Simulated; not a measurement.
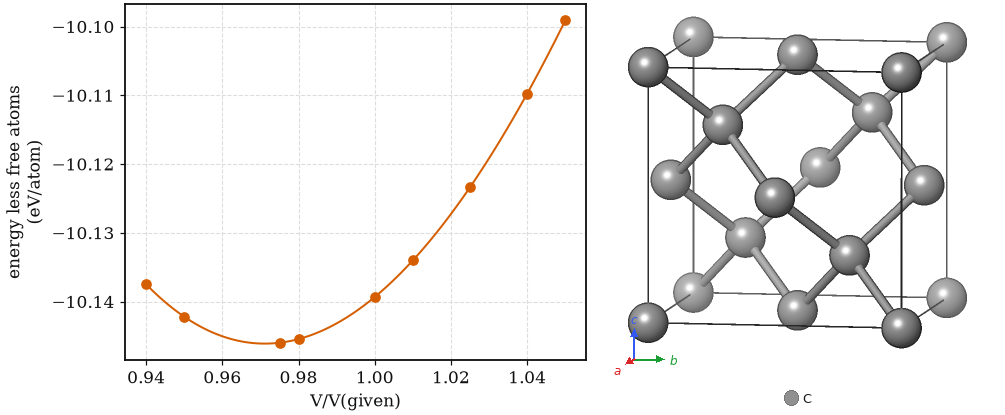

The figure shows the energy less free atoms against V/V(given) for C, space group Fd-3m (No. 227). The conventional cell is drawn beside the plot.

Structure:
```xyz
2
Lattice="0.0000 1.7834 1.7834 1.7834 0.0000 1.7834 1.7834 1.7834 0.0000" Properties=species:S:1:pos:R:3 pbc="T T T"
C     1.7834    1.7834    1.7834
C     2.6751    2.6751    2.6751
```

Method: periodic Kohn-Sham DFT of a crystal at fixed atoms, scaled to the stated factor times the given cell; pressure positive in compression, energy less spherical unpolarised free atoms. Level: LDA.

method all-electron LAPW; relativity scalar; k mesh 20×20×20; occupations Fermi–Dirac; smearing width 0.08 eV; basis error target 0.5 (meV/atom); nucleus Gaussian.

V(given) is 5.67 Å³/atom.

From this curve and the settings, what does the calculation give for the pressure at the same points?

The pressure falls from 16.1 GPa at V/V(given) 0.940 to −31.6 GPa at 1.050, and changes sign near 0.971.

```json
{"V/V(given)": "0.940", "pressure (GPa)": "16.1"}
{"V/V(given)": "0.950", "pressure (GPa)": "10.7"}
{"V/V(given)": "0.975", "pressure (GPa)": "-1.9"}
{"V/V(given)": "0.980", "pressure (GPa)": "-4.2"}
{"V/V(given)": "1.000", "pressure (GPa)": "-13.0"}
{"V/V(given)": "1.010", "pressure (GPa)": "-17.1"}
{"V/V(given)": "1.025", "pressure (GPa)": "-22.9"}
{"V/V(given)": "1.040", "pressure (GPa)": "-28.3"}
{"V/V(given)": "1.050", "pressure (GPa)": "-31.6"}
```

Keep in mind: cell far from its zero-pressure volume.

Cost: 9 timed runs behind this (inputs of 2 atoms) needed 11 to 13 s of wall time each (median 11 s), on one thread of Arm Neoverse V2. Launch command: `dft run input.yaml --threads 1 --pin off --max-ram 3072MiB --backend cpu --events-out ev --progress --plain --runs-dir out`. The hosts were shared, and the program was a development build.
